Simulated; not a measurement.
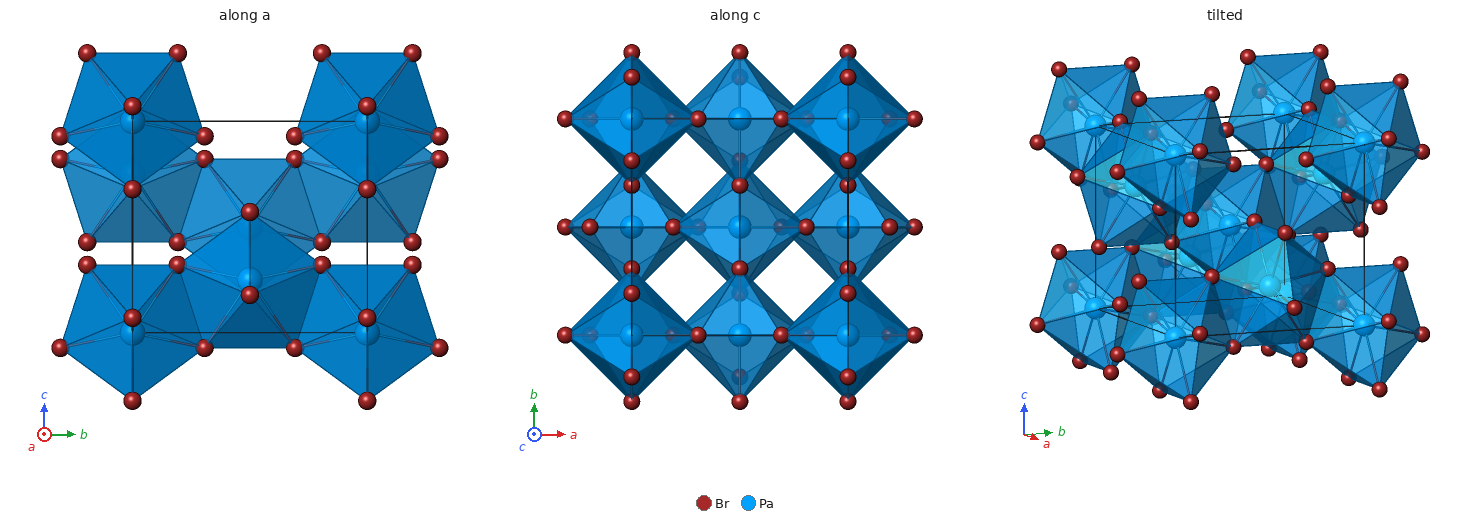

The figure gives a polyhedral picture of the atoms, viewed along the a axis, along the c axis and slightly off an axis. Thin lines show the conventional unit cell, with boundary atoms drawn in all their periodic places. Some neighbours outside the box are added.

Lattice: a = 8.786 Å, b = 8.786 Å, c = 7.923 Å, α = 90.00°, β = 90.00°, γ = 90.00°.

The composition is PaBr$_{4}$.

**State the lattice type.**

Body-centred tetragonal.

**What does the coordination shell of Br look like?**

Two Pa in a bent arrangement at about 2.8 to 3.1 Å.

**What is the topology of the bonding, in broad terms?**

The bonds build a three-dimensional framework.

The model is a structure as deposited in the Crystallography Open Database, scaled to 98.7 % of the listed volume; its atoms and cell weren't optimised. A calculation with the program used it as input.

At this level of theory the cell isn't at rest (force components up to 0.6 eV/Å), so its distances can differ from those at equilibrium, the more so the softer the solid.

Timing: the run behind this (10 atoms in its input) needed 1.9 min of wall time on one thread (processor not recorded). The program was a development build.
